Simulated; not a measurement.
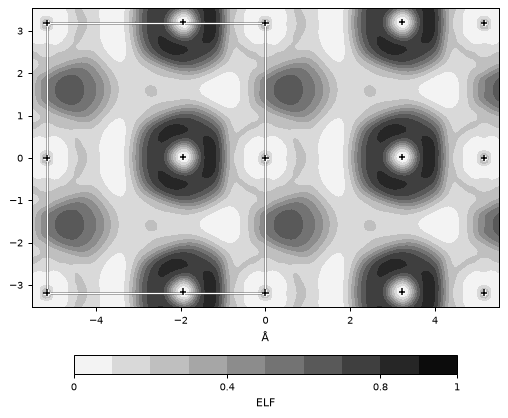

The electron localisation function on a plane through atoms (crosses mark nuclei in the plane).

Level of theory: DFT r2SCAN, scalar-relativistic, plane waves, PAW.

Candidates:
A. WC, a = 3.09 Å, b = 3.09 Å, c = 8.82 Å, α = 90.00°, β = 98.05°, γ = 90.00°. Space group P2₁/m; a cell that goes back to a database of computed crystals (as listed there, or changed since), not necessarily the ambient phase; not relaxed (largest force 1.4 eV/Å); computed pressure about 2 GPa in this cell.
B. GaN, a = 3.18 Å, b = 5.51 Å, c = 5.17 Å, α = 90.00°, β = 90.00°, γ = 90.00°. Space group Cc; not relaxed (largest force 0.6 eV/Å).

> Which candidate gave the map?

Candidate B: GaN on the (11̄0) plane of the conventional cell, which holds Ga and N. Ga–N (1.94 Å): the ELF peaks at about 0.85 in the valence shell of N, 0.7 Å from its nucleus, and is about 0.50 at the midpoint.

Time and hardware: of two timed runs behind this (r2SCAN single point; inputs of 4 to 8 atoms), the shorter needed 8.7 s of wall time and the longer 1.9 min, on 2 threads of AMD EPYC 9R45 (Zen 5) or Intel Xeon Platinum 8488C (Sapphire Rapids). The hosts were shared with other jobs. The program was a development build.
